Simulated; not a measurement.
## Single-point calculation of WN₂

The run: single-point calculation of WN₂ (R-3m, 3 atoms in the cell). Method and program: DFT PBE, scalar-relativistic, plane waves, PAW, spin-polarised.

The structure derives from an entry of the Crystallography Open Database. Figures and captions count atoms from 1; the log counts them from 0 in places.

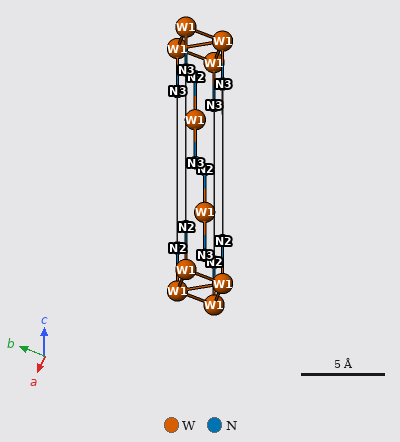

The input geometry (ball-and-stick view of the cell 3 times as large as that of the calculation, set on its symmetry axes, seen at an oblique angle; atoms are numbered from 1 in the order of the input). An atom can appear more than once, as a periodic image.

## Input file
```yaml
crystal:
  lattice:
    - [1.4449992602, 0.8342707119, 5.46667]
    - [-1.4449992602, 0.8342707119, 5.46667]
    - [0.0, -1.6685414237, 5.46667]
  atoms:
    - { symbol: W, position: [0.0, 0.0, 0.0] }
    - { symbol: "N", position: [0.177, 0.177, 0.177] }
    - { symbol: "N", position: [0.823, 0.823, 0.823] }
basis:
  ecutwfc: 420
kpoints:
  mp_grid: { grid: [6, 6, 6] }
hamiltonian:
  xc: pbe
scf:
  occupations: { method: gaussian, width: 0.1 }
  lower_state_search: "off"
output:
  forces: true
  stress: true
  eigenvalues: true
  populations: true
magnetization:
  spin_polarized: true
```

Hardware: 2 threads of Arm Neoverse V1, 24 GiB of memory available, shared host.

Run as:
```bash
dft run input.yaml --threads 2 --pin off --max-ram 5120MiB --backend cpu --events-out ev --progress --plain --runs-dir out
```

## Log
```
basis.fft_grid_basis auto: the FFT boxes are laid along the combinations [[1, 0, -1], [0, 1, -1], [0, 0, 1]] of the cell's own vectors, 2.890, 2.890 and 5.716 Å long. The dense box has 20×20×40 points. Along the cell's own vectors, as sized, it would have 40×40×40, 4.00 times as many. Of the 12 symmetry operations that the crystal satisfies within crystal.symmetry.tolerance (time reversal apart; of a slab, those that keep its plane) the dense box along the cell's own vectors carries 12, and the one as laid loses 8 of those. basis.fft_grid_basis: typed keeps the cell's own vectors: state it where this run's energies or levels are differenced outside the engine with another run's, or held beside a run that keeps those vectors.
band count auto-derived: 18 (N_el = 24.0; filled up to band 12; 16 by the electrons, moments and atoms)
Engine: dft, aarch64-unknown-linux-gnu
Pseudopotentials: kind: paw
Pseudopotential: W, paw, valence charge 14, recommended cutoff 420 eV (normal), W.paw
Pseudopotential: N, paw, valence charge 5, recommended cutoff 420 eV (normal), N.paw
Functional definition: PBE
  parameter kappa = 0.804
  parameter beta = 0.06672455060314922
  exchange = pbe_x(kappa = kappa, mu = beta*pi^2/3)
  correlation = pbe_c(beta = beta)
Crystal: 3 atoms, lattice volume = 39.541 Å³
Basis set: ecut = 420 eV, 781 PW (Γ), FFT grids on a1−a3, a2−a3, a3, exchange–correlation on 40×40×80 points (8 copies of the dense FFT grid, shifted against one another)
Bands: 18, of which v1, the nominal top of the filled ones, is band 12 counted from 1 (11 counted from 0)
Symmetry: 12 space group operations
Space group: R-3m (ITA 166), of the structure as read, at distance tolerance 3.4e-5 Å
k-points: 32 of 216
Non-local potential: W, projectors of the file, l = 0: 3, l = 1: 2, l = 2: 2, l = 3: 1
Non-local potential: N, projectors of the file, l = 0: 2, l = 1: 2, l = 2: 1
PAW form: soft (Blöchl's): semilocal exchange-correlation on the pseudo side does not see the compensation charge
PAW one-centre angular grid: W, 590 points (default); XC on 64 Gauss nodes
PAW one-centre angular grid: N, 110 points (default); XC on 64 Gauss nodes
Initial density: superposition of atomic densities (chi_scale 0.1, normalization cell, long waves kept (reshape's long-wave potential 0.21 eV rms))
Initial wavefunctions: pseudopotential atomic-orbital guess
Functional: x = pbe(κ = 0.804, μ = 0.2195149727645171), c = pbe(β = 0.06672455060314922)
SCF iter   1: F=—  HF=-11149.201267 eV  |F-HF|=—  |Δ(HF+E_count)|=         —  Δρ=8.65e-2 (↑8.65e-2 ↓8.65e-2)  dr2=4.79e1  dr2_m=0.00e0  M=0.000 μB ∫|m|=0.000 μB  β_m=0.30  ethr=3.10e-3  ⟨swp⟩=5.3  Hψ=2690  notcnv=0
preconditioner: auto → none  [insulator: Δε(μ)=0.129 eV  Ē_g=9.110 eV  σ=0.100 eV  W_gap=0.57  n_scr=4 (ndim 8)  ℏωp=23.6 eV  f_vac=0.000  D(μ)=2.08/eV (n_scr^D=22)  ε∞_Penn≈7.7]
SCF iter   2: F=—  HF=-11167.531701 eV  |F-HF|=—  |Δ(HF+E_count)|=    1.83e1  Δρ=2.31e-1 (↑2.31e-1 ↓2.31e-1)  dr2=2.72e2  dr2_m=0.00e0  M=0.000 μB ∫|m|=0.000 μB  β_m=0.19  ethr=3.10e-3  ⟨swp⟩=4.0  Hψ=1575  notcnv=0  defer=33  recentre
SCF iter   3: F=—  HF=-11144.614525 eV  |F-HF|=—  |Δ(HF+E_count)|=    2.29e1  Δρ=2.80e-2 (↑2.80e-2 ↓2.80e-2)  dr2=1.25e0  dr2_m=0.00e0  M=0.000 μB ∫|m|=0.000 μB  β_m=0.60  ethr=3.10e-3  ⟨swp⟩=3.8  Hψ=1452  notcnv=0  defer=41
SCF iter   4: F=—  HF=-11141.477729 eV  |F-HF|=—  |Δ(HF+E_count)|=    3.14e0  Δρ=7.80e-2 (↑7.80e-2 ↓7.35e-2)  dr2=2.30e-1  dr2_m=2.01e0  M=3.936 μB ∫|m|=3.936 μB  ethr=3.10e-3  ⟨swp⟩=2.7  Hψ=1230  notcnv=0  defer=44
Mixer restart at iter 4: flushing history
SCF iter   5: F=—  HF=-11143.591694 eV  |F-HF|=—  |Δ(HF+E_count)|=         —  Δρ=3.35e-2 (↑3.35e-2 ↓3.22e-2)  dr2=2.06e-1  dr2_m=3.45e-1  M=2.267 μB ∫|m|=2.267 μB  β_m=0.60  ethr=9.57e-4  ⟨swp⟩=3.8  Hψ=3430  notcnv=0  defer=44
SCF iter   6: F=—  HF=-11144.522912 eV  |F-HF|=—  |Δ(HF+E_count)|=   9.31e-1  Δρ=5.26e-2 (↑4.51e-2 ↓5.26e-2)  dr2=8.51e0  dr2_m=2.80e-1  M=1.523 μB ∫|m|=1.524 μB  β_m=0.23  ethr=8.59e-4  ⟨swp⟩=2.6  Hψ=2348  notcnv=0  defer=55  recentre
SCF iter   7: F=—  HF=-11143.795842 eV  |F-HF|=—  |Δ(HF+E_count)|=   7.27e-1  Δρ=3.64e-2 (↑3.64e-2 ↓2.89e-2)  dr2=1.35e0  dr2_m=2.83e-1  M=1.974 μB ∫|m|=1.974 μB  β_m=0.02  ethr=8.59e-4  ⟨swp⟩=2.7  Hψ=2472  notcnv=0  defer=77
SCF iter   8: F=—  HF=-11143.755219 eV  |F-HF|=—  |Δ(HF+E_count)|=   4.06e-2  Δρ=3.03e-2 (↑3.00e-2 ↓3.03e-2)  dr2=6.02e-2  dr2_m=3.18e-1  M=1.735 μB ∫|m|=1.735 μB  β_m=0.05  ethr=8.59e-4  ⟨swp⟩=2.0  Hψ=1811  notcnv=0  defer=57
SCF iter   9: F=—  HF=-11143.915277 eV  |F-HF|=—  |Δ(HF+E_count)|=   1.60e-1  Δρ=2.80e-2 (↑2.67e-2 ↓2.80e-2)  dr2=4.11e-1  dr2_m=2.44e-1  M=1.384 μB ∫|m|=1.384 μB  β_m=0.40  ethr=2.51e-4  ⟨swp⟩=2.0  Hψ=1338  notcnv=0  defer=58
SCF iter  10: F=—  HF=-11144.251373 eV  |F-HF|=—  |Δ(HF+E_count)|=   3.36e-1  Δρ=1.52e-2 (↑1.52e-2 ↓1.18e-2)  dr2=3.87e-1  dr2_m=4.57e-2  M=0.458 μB ∫|m|=0.492 μB  β_m=0.53  ethr=2.51e-4  ⟨swp⟩=2.1  Hψ=2129  notcnv=0  defer=57
SCF iter  11: F=—  HF=-11144.273657 eV  |F-HF|=—  |Δ(HF+E_count)|=   2.23e-2  Δρ=1.04e-2 (↑1.04e-2 ↓6.90e-3)  dr2=3.28e-1  dr2_m=6.32e-3  M=0.106 μB ∫|m|=0.212 μB  β_m=0.55  ethr=2.51e-4  ⟨swp⟩=2.6  Hψ=2458  notcnv=0  defer=75
SCF iter  12: F=—  HF=-11144.258528 eV  |F-HF|=—  |Δ(HF+E_count)|=   1.51e-2  Δρ=6.15e-3 (↑6.15e-3 ↓3.68e-3)  dr2=9.41e-2  dr2_m=2.85e-3  M=0.115 μB ∫|m|=0.202 μB  β_m=0.77  ethr=2.51e-4  ⟨swp⟩=1.0  Hψ=1078  notcnv=0  defer=75
SCF iter  13: F=—  HF=-11144.254789 eV  |F-HF|=—  |Δ(HF+E_count)|=   3.74e-3  Δρ=1.96e-3 (↑1.96e-3 ↓1.43e-3)  dr2=9.43e-3  dr2_m=4.50e-4  M=0.114 μB ∫|m|=0.177 μB  β_m=0.89  ethr=2.51e-4  ⟨swp⟩=1.1  Hψ=1089  notcnv=0  defer=75
SCF iter  14: F=—  HF=-11144.254922 eV  |F-HF|=—  |Δ(HF+E_count)|=   1.33e-4  Δρ=6.84e-4 (↑6.84e-4 ↓5.24e-4)  dr2=7.18e-5  dr2_m=1.20e-4  M=0.113 μB ∫|m|=0.162 μB  β_m=0.94  ethr=3.93e-5  ⟨swp⟩=1.3  Hψ=1370  notcnv=0  defer=71
SCF iter  15: F=—  HF=-11144.255301 eV  |F-HF|=—  |Δ(HF+E_count)|=   3.79e-4  Δρ=5.03e-4 (↑5.03e-4 ↓4.08e-4)  dr2=1.55e-4  dr2_m=6.04e-5  M=0.102 μB ∫|m|=0.139 μB  β_m=0.94  ethr=2.99e-7  ⟨swp⟩=2.0  Hψ=2037  notcnv=0  defer=73
SCF iter  16: F=—  HF=-11144.255577 eV  |F-HF|=—  |Δ(HF+E_count)|=   2.75e-4  Δρ=5.02e-4 (↑5.02e-4 ↓2.83e-4)  dr2=2.17e-4  dr2_m=4.16e-5  M=0.072 μB ∫|m|=0.093 μB  β_m=0.97  ethr=2.99e-7  ⟨swp⟩=2.2  Hψ=1890  notcnv=0  defer=73
SCF iter  17: F=—  HF=-11144.255636 eV  |F-HF|=—  |Δ(HF+E_count)|=   5.93e-5  Δρ=2.96e-4 (↑1.96e-4 ↓2.96e-4)  dr2=1.58e-4  dr2_m=9.53e-6  M=0.064 μB ∫|m|=0.075 μB  β_m=0.94  ethr=2.99e-7  ⟨swp⟩=2.4  Hψ=1737  notcnv=0  defer=73
Mixer restart at iter 17: flushing history
SCF iter  18: F=—  HF=-11144.255754 eV  |F-HF|=—  |Δ(HF+E_count)|=         —  Δρ=2.42e-4 (↑2.42e-4 ↓2.42e-4)  dr2=2.83e-4  dr2_m=0.00e0  M=0.000 μB ∫|m|=0.000 μB  β_m=0.94  ethr=2.99e-7  ⟨swp⟩=5.1  Hψ=2013  notcnv=0  defer=27
SCF iter  19: F=—  HF=-11144.258131 eV  |F-HF|=—  |Δ(HF+E_count)|=   2.38e-3  Δρ=2.43e-3 (↑2.43e-3 ↓2.43e-3)  dr2=3.09e-2  dr2_m=0.00e0  M=0.000 μB ∫|m|=0.000 μB  β_m=0.51  ethr=2.99e-7  ⟨swp⟩=2.0  Hψ=1194  notcnv=0  defer=30  recentre
SCF iter  20: F=—  HF=-11144.255734 eV  |F-HF|=—  |Δ(HF+E_count)|=   2.40e-3  Δρ=9.76e-5 (↑9.76e-5 ↓9.76e-5)  dr2=4.95e-5  dr2_m=0.00e0  M=0.000 μB ∫|m|=0.000 μB  β_m=0.51  ethr=2.99e-7  ⟨swp⟩=2.6  Hψ=933  notcnv=0  defer=31
SCF iter  21: F=—  HF=-11144.255721 eV  |F-HF|=—  |Δ(HF+E_count)|=   1.32e-5  Δρ=1.81e-5 (↑1.81e-5 ↓1.81e-5)  dr2=1.66e-6  dr2_m=0.00e0  M=0.000 μB ∫|m|=0.000 μB  β_m=0.69  ethr=2.06e-7  ⟨swp⟩=1.0  Hψ=539  notcnv=0  defer=30
SCF iter  22: F=-11144.255721 eV  HF=-11144.255721 eV  |F-HF|=1.44e-8  |Δ(HF+E_count)|=   1.31e-7  Δρ=2.02e-6 (↑2.02e-6 ↓2.02e-6)  dr2=1.56e-8  dr2_m=0.00e0  M=0.000 μB ∫|m|=0.000 μB  ethr=4.17e-10  ⟨swp⟩=6.3  Hψ=2143  notcnv=0
SCF 1 converged in 22 iterations: F = -11144.255721 eV  dr2 = 1.56e-8
  greatest PAW one-centre occupation: 0.999 electrons in one spin orbital (limit 2), on the W atom at site 0 (counted from 0), in its partial waves of l = 0
```

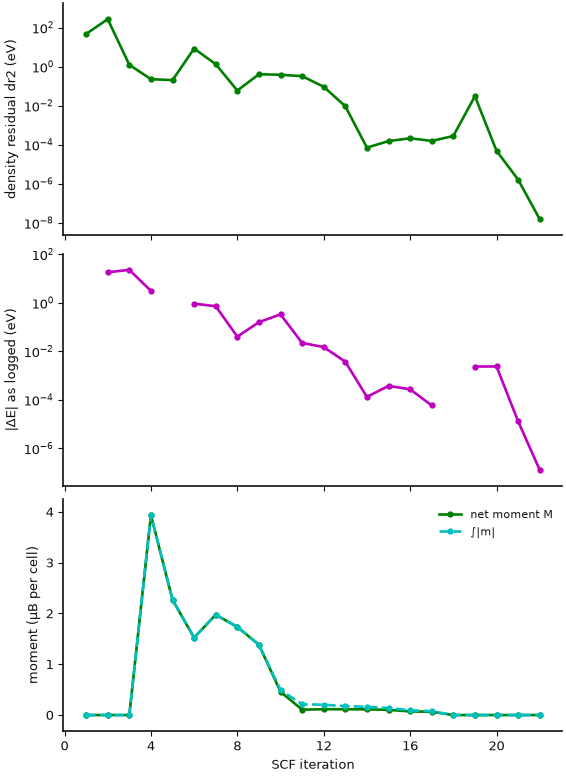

Convergence of the self-consistent field: density residual dr2, size of the energy change and magnetic moment against the SCF iteration. The residual falls unevenly and jumps up by a factor of two or more 5 times on the way down. The net moment starts and ends at 0.0 μB per cell, with excursions between 0.0 and 3.9 on the way, and ∫|m| falls to zero.

```
SCF converged after 22 iterations
Magnetization: 0.0000 μB (12.0000 up, 12.0000 down)
Absolute magnetization: 0.0000 μB (∫|ρ↑−ρ↓|)
Spin contamination: 0.0000 ħ² per cell (⟨S²⟩ above its minimum at these occupations)
Per-site moments (μB) at R_I (Å): [(0.0, 1.192124389673135), (0.0, 0.7023297279451162), (0.0, 0.7023297279451162)]
Free energy (F): -11144.255721 eV
Harris-Foulkes:  -11144.255721 eV  (|F-HF|=1.44e-8)
Internal energy: -11144.240098 eV  (E = F + TS)
E sigma→0 (E₀):  -11144.247909 eV
Entropy (-TS):   -0.015623 eV (-5.208 meV/atom)
Fermi energy:    11.860011 eV
--- Per-component energies (eV) ---
  E_band       = -199.251574
  E_kinetic    = 685.678958
  E_local      = -1247.460940  (includes V_loc(G=0)·N_el)
  E_nonlocal   = 96.202882
  E_hartree    = 402.926668
  E_xc         = -379.105749
  E_vxc        = -380.864509  (∫ρ·V_xc dr)
  E_paw        = -8812.997567  (= ΣΔE_a)
  E_vpaw       = -158.661561  (= ΣTr[D̂ρ^β])
  E_aug_tail   = 0.000091  (compensation charges beyond the density's cutoff)
  E_ewald      = -1889.484441
  E_smearing   = -0.015623  (= −TS)
  E_closure    = 0.000000  (closes the sum)
  Σ components = -11144.255721   (vs F -11144.255721, Δ=0.00e0)
--- Forces (eV/Å), atoms counted from 1 ---
  atom   1  W      0.00000000     0.00000000     0.00000000
  atom   2  N      0.00000000     0.00000000     0.85144073
  atom   3  N      0.00000000    -0.00000000    -0.85144073
  max |Σ_I F_I| component: 4.11e-32 eV/Å
--- Stress (GPa, compression-positive) ---
      -19.972608       0.000000       0.000000
        0.000000     -19.972608       0.000000
       -0.000000       0.000000     -14.603167
  P = ⅓ Tr σ = -18.1828 GPa (-181.828 kbar)
--- Band table (eV; the first three rows and the last of 64) ---
  k-point 0 ↑: bands = ["-62.6115", "-27.1039", "-26.2429", "-26.2429", "-8.4273", "3.6533", "5.4766", "6.5110", "6.5110", "7.2988", "10.8098", "11.5397", "11.5397", "13.7339", "14.0244", "14.0244", "14.1561", "14.1561"]
  k-point 1 ↑: bands = ["-62.5973", "-27.0787", "-26.4335", "-26.2876", "-7.9654", "2.4175", "5.0106", "5.9589", "6.5455", "9.6479", "10.8278", "11.2102", "12.4214", "12.4508", "13.0299", "13.8978", "14.5499", "15.0283"]
  k-point 2 ↑: bands = ["-62.5689", "-27.0280", "-26.8014", "-26.3759", "-6.6623", "-0.6853", "5.0975", "5.8109", "7.8948", "9.6038", "10.5069", "11.6634", "12.0353", "12.5139", "13.4543", "14.6951", "16.1830", "16.7716"]
  k-point 31 ↓: bands = ["-62.6115", "-27.1044", "-26.2429", "-26.2429", "-8.3884", "2.8602", "6.2860", "6.5256", "6.5256", "7.2070", "11.5026", "11.5026", "11.9494", "13.3972", "14.0465", "14.0465", "14.1298", "14.1298"]
--- Löwdin populations: 3 sites ---
  site symbol       q [e]    m [muB]
     0      W     13.5861     0.0000
     1      N      5.1329     0.0000
     2      N      5.1329     0.0000
  spilling = 0.006175 (of n_electrons = 24.000000)
```

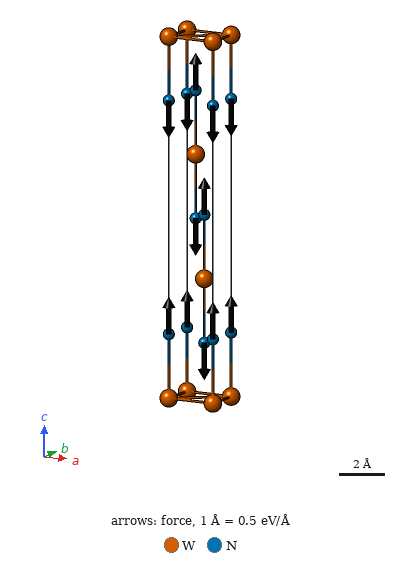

Forces on the atoms as black arrows (ball-and-stick view of the cell 3 times as large as that of the calculation, set on its symmetry axes, seen slightly off an axis). The largest act on N2, N3 (0.85 eV/Å). Atoms are counted from 1 in the order of the input and aren't labelled in the picture. The geometry is not a stationary point of this energy.

## Summary

- outcome: converged
- space group (tolerance 0.01 Å): R-3m (166)
- electrons treated: 24
- free energy: −11144.2557 eV
- Fermi energy: 11.860 eV
- gap on the k-point mesh: none (metallic)
- net moment of the cell: 0.00 μB
- integrated absolute moment: 0.00 μB
- pressure: −18.18 GPa
- largest force (length of the vector): 0.851 eV/Å
- wall time: 2.8 s (CPU time 5.1 s)
- peak memory: 0.3 GiB

The program warns: spin is on but no starting moments are given; the state was not tested for a lower one. Spin–orbit coupling is left out, which matters for W. The cell is under a tension of 18.2 GPa at this level, so it is not at its equilibrium volume.
